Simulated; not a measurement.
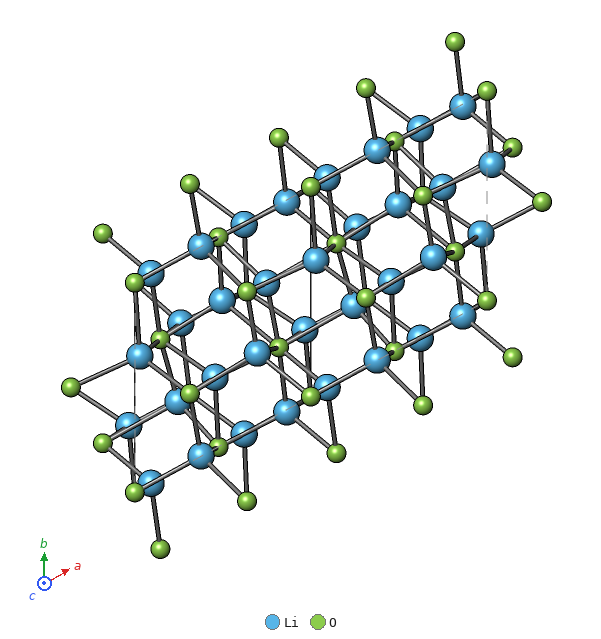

Structure drawing (ball-and-stick), viewed along the c axis. The picture spans 2×1×2 cells, one unit cell being drawn with solid lines. Some atoms of the next cells are drawn as well.

The cell is given by a = 5.676 Å, b = 5.676 Å, c = 5.676 Å, α = 80.41°, β = 70.53°, γ = 60.00°.

The composition is Li2O.

To which atoms is each O bonded?

Answer. Eight Li in a distorted cubic arrangement at about 1.8 to 2.3 Å.

In how many dimensions do the bonds extend?

Answer. The bonds build a three-dimensional framework.

What is the undistorted parent?

Answer. It is a distorted form of a face-centred cubic structure, space group Fm-3m (No. 225) within 0.60 Å: antifluorite.

It goes back to a structure as deposited in the Crystallography Open Database. The cell is a frame of a molecular-dynamics run on it. The program was used for an electronic-structure calculation on it.

At this level of theory the cell isn't at rest (force components up to 0.8 eV/Å), so its distances can differ from those at equilibrium, the more so the softer the solid.
